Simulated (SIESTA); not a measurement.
**Bi: 7 runs along one coordinate**

System: Bi (Im-3m, 1 atom in the cell).
Method: Kohn-Sham DFT of a periodic cell, PBEsol, PseudoDojo 0.4 standard, converted to PSML, no spin polarisation (SIESTA 5.4.2).

The 7 runs differ only in the geometry, by an even scaling of the cell at fixed fractional positions. The structure derives from a Materials Project entry.

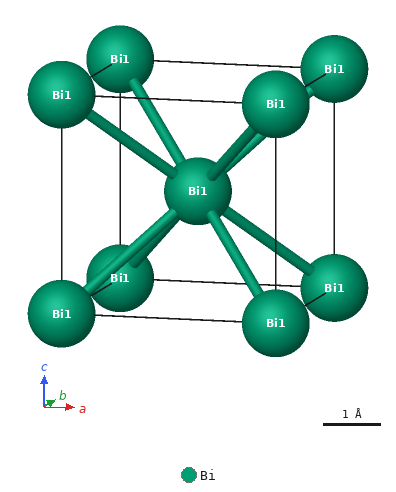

Figure 1. The structure of run 4 (ball-and-stick view of the cell 2 times as large as that of the calculation, set on its symmetry axes, seen slightly off an axis; atoms are numbered from 1 in the order of the input). An atom can appear more than once, as a periodic image.

## Input of run 4
```
SystemName                      Bi
SystemLabel                     Bi
NumberOfSpecies                 1
NumberOfAtoms                   1
%block ChemicalSpeciesLabel
  1  83 Bi
%endblock ChemicalSpeciesLabel

LatticeConstant                 1.0 Ang
%block LatticeVectors
    -1.9814305318     1.9814305318     1.9814305318
     1.9814305318    -1.9814305318     1.9814305318
     1.9814305318     1.9814305318    -1.9814305318
%endblock LatticeVectors
AtomicCoordinatesFormat         Fractional
%block AtomicCoordinatesAndAtomicSpecies
     0.0000000000     0.0000000000     0.0000000000  1  Bi
%endblock AtomicCoordinatesAndAtomicSpecies

%block kgrid.MonkhorstPack
    9   0   0  0.0
    0   9   0  0.0
    0   0   9  0.0
%endblock kgrid.MonkhorstPack
XC.Functional                   GGA
XC.Authors                      PBEsol
PAO.BasisSize                   DZP
PAO.EnergyShift                 0.003 Ry
Mesh.Cutoff                     500 Ry
OccupationFunction              FD
ElectronicTemperature           0.05 eV
MaxSCFIterations                120
SCF.MustConverge                false
SCF.Mixer.Method                Pulay
SCF.Mixer.Weight                0.25
SCF.Mixer.History               8
SCF.DM.Tolerance                5.0e-05
SCF.H.Tolerance                 1.0e-03 eV
WriteForces                     true
Charge.Mulliken                 end
%block PAO.Basis
  Bi 4
  n=6 0 2
    5.772 0.000
  n=6 1 2
    8.065 0.000
  n=5 2 2
    3.889 0.000
  n=6 2 1
    8.065
%endblock PAO.Basis
```

Command:
```bash
siesta < Bi.fdf > Bi.out 2>&1
```

Run 2 differs from it as follows:
```diff
-    -1.9814305318     1.9814305318     1.9814305318
-     1.9814305318    -1.9814305318     1.9814305318
-     1.9814305318     1.9814305318    -1.9814305318
+    -1.9546511608     1.9546511608     1.9546511608
+     1.9546511608    -1.9546511608     1.9546511608
+     1.9546511608     1.9546511608    -1.9546511608
```

## Results, with one run withheld

| run | volume per atom (Å³) | free energy per atom, from the lowest run given (meV) | pressure (GPa) |
| --- | --- | --- | --- |
| 1 | 29.250 | 12.69 | 3.13 |
| 2 | 29.872 | ? | ? |
| 3 | 30.495 | 0.00 | 0.28 |
| 4 | 31.117 | 1.25 | −0.90 |
| 5 | 31.739 | 6.99 | −2.01 |
| 6 | 32.362 | 16.60 | −2.90 |
| 7 | 32.984 | 29.49 | −3.71 |

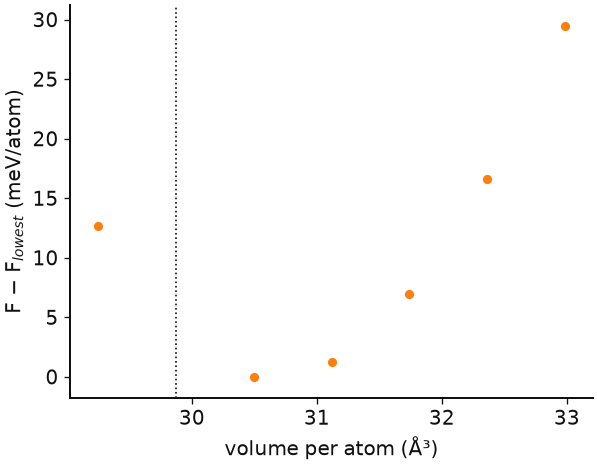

Figure 2. Free energy per atom of the runs given; the dotted line marks run 2.

Fit the runs given and predict run 2.

A cubic polynomial in V^(−2/3) (the Birch–Murnaghan form), fitted to the 6 runs given, misses them by at most 0.05 meV per atom. With x = V^(−2/3) − 0.10072 Å⁻², it reads F = 2.4285 − 3563.3 x + 1.2239e+06 x² + 6.3543e+06 x³ (meV per atom). At run 2 it gives 3.55 meV per atom, and the run itself gives 3.54. The slope of the fit gives a pressure −dF/dV of 1.61 GPa there, and the run prints 1.61 GPa. The fit has its minimum at 30.625 Å³ per atom, where V d²F/dV² gives 60.7 GPa: the bulk modulus at this level, since symmetry fixes the shape and the positions.

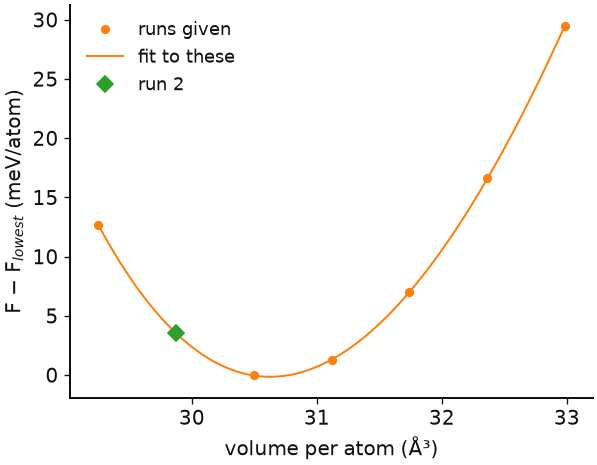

Figure 3. The fit and the withheld run.

## Some lines of the output (run 2)
```
[...]
outcell: Cell volume (Ang**3)        :     29.8722
stepf: Fermi-Dirac step function
siesta: Etot    =     -2228.950139
siesta: FreeEng =     -2228.955043
        iscf     Eharris(eV)        E_KS(eV)     FreeEng(eV)     dDmax    Ef(eV) dHmax(eV)
siesta: E_KS(eV) =            -2228.9814
siesta: E_KS - E_eggbox =     -2228.9814
siesta: Etot    =     -2228.981393
siesta: FreeEng =     -2228.985801
siesta:         Fermi =      -3.812813
siesta: Cell volume =         29.872239 Ang**3
    Orbital volume contribution        =           1.194021 eV
```

Notes: Points of doubt noted for this run: mulliken charges of long orbitals. Spin–orbit coupling is left out, which matters for Bi. With a small basis of atomic orbitals these values can differ much from converged plane-wave results.

Timing: 7 timed runs behind this (PBEsol single point) took 8.7 to 12 s of wall time each (median 10 s), on one thread of Intel Xeon 6975P-C (Granite Rapids). Launch command of the longest: `siesta Bi.fdf > Bi.out 2>&1`. The hosts were shared, so the times are rough.
